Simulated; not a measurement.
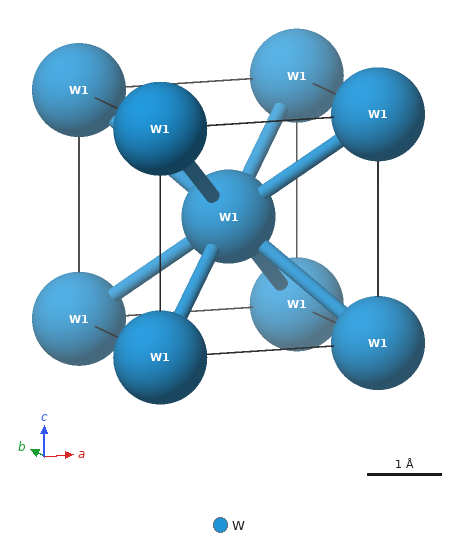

Figure 1. The structure as given in the input (ball-and-stick view of the cell 2 times as large as that of the calculation, set on its symmetry axes, seen slightly off an axis; atoms are numbered from 1 in the order of the input). An atom can appear more than once, as a periodic image.

## From W to Mo

System: W (Im-3m, 1 atom in the cell).
Method of run A: DFT r2SCAN, scalar-relativistic, plane waves, PAW, no spin polarisation.
System of run B: Mo (1 atom in the cell).

On run A: The structure derives from a Materials Project entry. On run B: The structure was made by swapping elements on the sites of another compound; it need not be a known phase. It belongs to a series of runs on one base structure; here: W -> Mo on all its sites. Text and figures count atoms from 1; the logs count them from 0 in places.

### The input, run A
```yaml
crystal:
  lattice:
    - [-1.5851577801, 1.5851577801, 1.5851577801]
    - [1.5851577801, -1.5851577801, 1.5851577801]
    - [1.5851577801, 1.5851577801, -1.5851577801]
  atoms:
    - { symbol: W, position: [0.0, 0.0, 0.0] }
basis:
  ecutwfc: 500
kpoints:
  mp_grid: { grid: [8, 8, 8] }
hamiltonian:
  xc: r2scan
scf:
  occupations: { method: gaussian, width: 0.1 }
output:
  forces: true
  stress: true
  eigenvalues: true
```

Launched with:
```bash
dft run input.yaml --threads 1 --pin off --max-ram 2560MiB --backend cpu --events-out ev --progress --plain --runs-dir out
```

Hardware: 1 thread of Intel Xeon @ 2.50GHz (Skylake/Cascade Lake), 189 GiB of memory available, shared host.

### Output, shortened to warnings, some set-up lines, iterations and results (run A)
```
Basis set: ecut = 500 eV, 381 PW (Γ), exchange–correlation on 96×96×96 points (64 copies of the dense FFT grid, shifted against one another)
Symmetry: 48 space group operations
k-points: 29 of 512
Initial density: superposition of atomic densities (neutral atoms: chi_scale 0, normalization atom), corrected by the library's trained network
[...]
SCF iter   1: F=—  HF=-10397.286151 eV  |F-HF|=—  |Δ(HF+E_count)|=         —  Δρ=7.25e-3  dr2=2.66e-3  dr2_τ=5.28e-2  ethr=1.77e-3  ⟨swp⟩=5.0  Hψ=1879  notcnv=0
SCF iter   2: F=—  HF=-10397.303611 eV  |F-HF|=—  |Δ(HF+E_count)|=   1.75e-2  Δρ=4.22e-3  dr2=6.42e-4  dr2_τ=1.28e-4  ethr=1.90e-5  ⟨swp⟩=2.9  Hψ=772  notcnv=0
SCF iter   3: F=—  HF=-10397.304354 eV  |F-HF|=—  |Δ(HF+E_count)|=   7.43e-4  Δρ=7.00e-4  dr2=2.04e-5  dr2_τ=1.40e-5  ethr=4.58e-6  ⟨swp⟩=2.4  Hψ=441  notcnv=0
SCF iter   4: F=—  HF=-10397.304367 eV  |F-HF|=—  |Δ(HF+E_count)|=   1.23e-5  Δρ=5.87e-5  dr2=1.34e-7  dr2_τ=1.60e-7  ethr=1.46e-7  ⟨swp⟩=2.3  Hψ=470  notcnv=0
SCF iter   5: F=-10397.304367 eV  HF=-10397.304367 eV  |F-HF|=7.17e-9  |Δ(HF+E_count)|=   5.59e-8  Δρ=9.33e-6  dr2=2.74e-9  dr2_τ=2.00e-9  ethr=9.61e-10  ⟨swp⟩=2.2  Hψ=474  …
SCF iter   6: F=-10397.304367 eV  HF=-10397.304367 eV  |F-HF|=2.93e-10  |Δ(HF+E_count)|=   7.79e-9  Δρ=2.17e-6  dr2=2.23e-10  dr2_τ=1.34e-10  ethr=1.95e-11  ⟨swp⟩=2.4  …
SCF 1 converged in 6 iterations: F = -10397.304367 eV  dr2 = 2.23e-10
SCF converged after 6 iterations
Free energy (F): -10397.304367 eV
Harris-Foulkes:  -10397.304367 eV  (|F-HF|=2.93e-10)
Internal energy: -10397.304367 eV  (E = F + TS)
E sigma→0 (E₀):  -10397.304367 eV
Entropy (-TS):   -0.000000 eV (-0.000 meV/atom)
Fermi energy:    22.139935 eV
--- Per-component energies (eV) ---
  E_band       = -97.644432
  E_kinetic    = 450.724711
  E_local      = -602.914522  (includes V_loc(G=0)·N_el)
  E_nonlocal   = 0.960933
  E_hartree    = 216.660599
  E_xc         = -249.133824
  E_vxc        = -259.997467  (∫ρ·V_xc dr)
  E_paw        = -8593.125099  (= ΣΔE_a)
  E_vpaw       = -133.142540  (= ΣTr[D̂ρ^β])
  E_aug_tail   = -0.000057  (compensation charges beyond the density's cutoff)
  E_vtau       = 13.403470  (kinetic-family band-sum trace: ∫τ·v_τ [+ j·A + Jᵃ·Aᵃ] dr)
  E_ewald      = -1619.889159
  E_core_change = -0.587949  (= ΣΔE_core)
  E_smearing   = -0.000000  (= −TS)
  E_closure    = 0.000000  (closes the sum)
  Σ components = -10397.304367   (vs F -10397.304367, Δ=0.00e0)
--- Forces (eV/Å), atoms counted from 1 ---
  atom   1  W     -0.00000000    -0.00000000     0.00000000
  max |Σ_I F_I| component: 9.24e-33 eV/Å
--- Stress (GPa, compression-positive) ---
       -0.229636      -0.000000       0.000000
        0.000000      -0.229636       0.000000
        0.000000      -0.000000      -0.229636
  P = ⅓ Tr σ = -0.2296 GPa (-2.296 kbar)
```

For run B the input was changed thus:
```diff
-    - [-1.5851577801, 1.5851577801, 1.5851577801]
-    - [1.5851577801, -1.5851577801, 1.5851577801]
-    - [1.5851577801, 1.5851577801, -1.5851577801]
+    - [-1.5297458906, 1.5297458906, 1.5297458906]
+    - [1.5297458906, -1.5297458906, 1.5297458906]
+    - [1.5297458906, 1.5297458906, -1.5297458906]
-    - { symbol: W, position: [0.0, 0.0, 0.0] }
+    - { symbol: Mo, position: [0.0, 0.0, 0.0] }
```

How does run B compare with run A?

The total energies belong to different systems, so their difference says nothing on which is more stable or more accurate. The pressure goes from −0.23 to 29.15 GPa. The volume per atom goes from 15.93 to 14.32 Å³. The number of SCF iterations is the same. The plane waves at Γ go from 381 to 369.

### Output, shortened to warnings, some set-up lines, iterations and results (run B)
```
Basis set: ecut = 500 eV, 369 PW (Γ), exchange–correlation on 80×80×80 points (64 copies of the dense FFT grid, shifted against one another)
Symmetry: 48 space group operations
k-points: 29 of 512
Initial density: superposition of atomic densities (neutral atoms: chi_scale 0, normalization atom), corrected by the library's trained network
[...]
SCF iter   1: F=—  HF=-4967.459927 eV  |F-HF|=—  |Δ(HF+E_count)|=         —  Δρ=9.00e-3  dr2=8.26e-3  dr2_τ=2.13e-2  ethr=1.77e-3  ⟨swp⟩=5.0  Hψ=1931  notcnv=0
SCF iter   2: F=—  HF=-4967.462436 eV  |F-HF|=—  |Δ(HF+E_count)|=   2.51e-3  Δρ=3.10e-3  dr2=2.88e-4  dr2_τ=3.06e-4  ethr=5.90e-5  ⟨swp⟩=2.4  Hψ=731  notcnv=0
SCF iter   3: F=—  HF=-4967.462637 eV  |F-HF|=—  |Δ(HF+E_count)|=   2.01e-4  Δρ=1.26e-3  dr2=4.45e-5  dr2_τ=1.18e-5  ethr=2.06e-6  ⟨swp⟩=1.1  Hψ=328  notcnv=0
SCF iter   4: F=—  HF=-4967.462671 eV  |F-HF|=—  |Δ(HF+E_count)|=   3.41e-5  Δρ=5.00e-5  dr2=1.19e-7  dr2_τ=3.33e-8  ethr=3.18e-7  ⟨swp⟩=2.3  Hψ=509  notcnv=0
SCF iter   5: F=-4967.462671 eV  HF=-4967.462671 eV  |F-HF|=2.09e-9  |Δ(HF+E_count)|=   6.69e-8  Δρ=6.53e-6  dr2=1.56e-9  dr2_τ=6.32e-10  ethr=8.48e-10  ⟨swp⟩=2.6  Hψ=521  …
SCF iter   6: F=-4967.462671 eV  HF=-4967.462671 eV  |F-HF|=2.09e-11  |Δ(HF+E_count)|=   2.25e-9  Δρ=6.10e-7  dr2=1.19e-11  dr2_τ=3.44e-12  ethr=1.12e-11  ⟨swp⟩=2.4  Hψ=1012  …
SCF 1 converged in 6 iterations: F = -4967.462671 eV  dr2 = 1.19e-11
SCF converged after 6 iterations
Free energy (F): -4967.462671 eV
Harris-Foulkes:  -4967.462671 eV  (|F-HF|=2.09e-11)
Internal energy: -4967.457295 eV  (E = F + TS)
E sigma→0 (E₀):  -4967.459983 eV
Entropy (-TS):   -0.005376 eV (-5.376 meV/atom)
Fermi energy:    23.213705 eV
--- Per-component energies (eV) ---
  E_band       = -37.573982
  E_kinetic    = 444.362296
  E_local      = -718.259001  (includes V_loc(G=0)·N_el)
  E_nonlocal   = 142.897476
  E_hartree    = 239.979719
  E_xc         = -179.968316
  E_vxc        = -258.488475  (∫ρ·V_xc dr)
  E_paw        = -3217.681968  (= ΣΔE_a)
  E_vpaw       = -145.170419  (= ΣTr[D̂ρ^β])
  E_aug_tail   = 0.000004  (compensation charges beyond the density's cutoff)
  E_vtau       = 17.124671  (kinetic-family band-sum trace: ∫τ·v_τ [+ j·A + Jᵃ·Aᵃ] dr)
  E_ewald      = -1678.566302
  E_core_change = -0.221204  (= ΣΔE_core)
  E_smearing   = -0.005376  (= −TS)
  E_closure    = 0.000000  (closes the sum)
  Σ components = -4967.462671   (vs F -4967.462671, Δ=0.00e0)
--- Forces (eV/Å), atoms counted from 1 ---
  atom   1  Mo    -0.00000000     0.00000000    -0.00000000
  max |Σ_I F_I| component: 7.40e-32 eV/Å
--- Stress (GPa, compression-positive) ---
       29.147997      -0.000000       0.000000
        0.000000      29.147997       0.000000
        0.000000      -0.000000      29.147997
  P = ⅓ Tr σ = 29.1480 GPa (291.480 kbar)
```

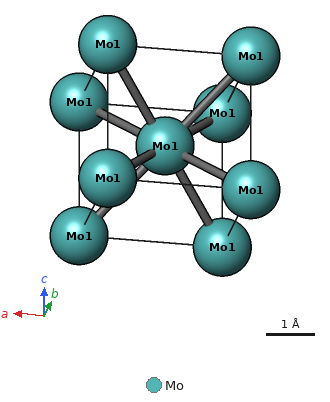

Figure 2. The input structure of run B (ball-and-stick view of the cell 2 times as large as that of the calculation, set on its symmetry axes, seen at an oblique angle; atoms are numbered from 1 in the order of the input). An atom can appear more than once, as a periodic image.

### The two runs side by side

| quantity | run A | run B |
| --- | --- | --- |
| outcome | converged | converged |
| free energy per atom (eV) | −10397.3044 | −4967.4627 |
| energy per atom, smearing taken to zero (eV) | −10397.3044 | −4967.4600 |
| gap on the mesh (eV) | 0.00 | 0.00 |
| pressure (GPa) | −0.23 | 29.15 |
| volume per atom (Å³) | 15.93 | 14.32 |
| largest force (eV/Å) | 0.000 | 0.000 |
| SCF iterations | 6 | 6 |
| irreducible k-points | 29 | 29 |
| plane waves at Γ | 381 | 369 |
| wall time (shared host) | 2.4 s | 2 s |

For run A: Spin–orbit coupling is left out, which matters for W. For run B: The cell is under a pressure of 29 GPa at this level, so it is not at its volume of zero pressure.
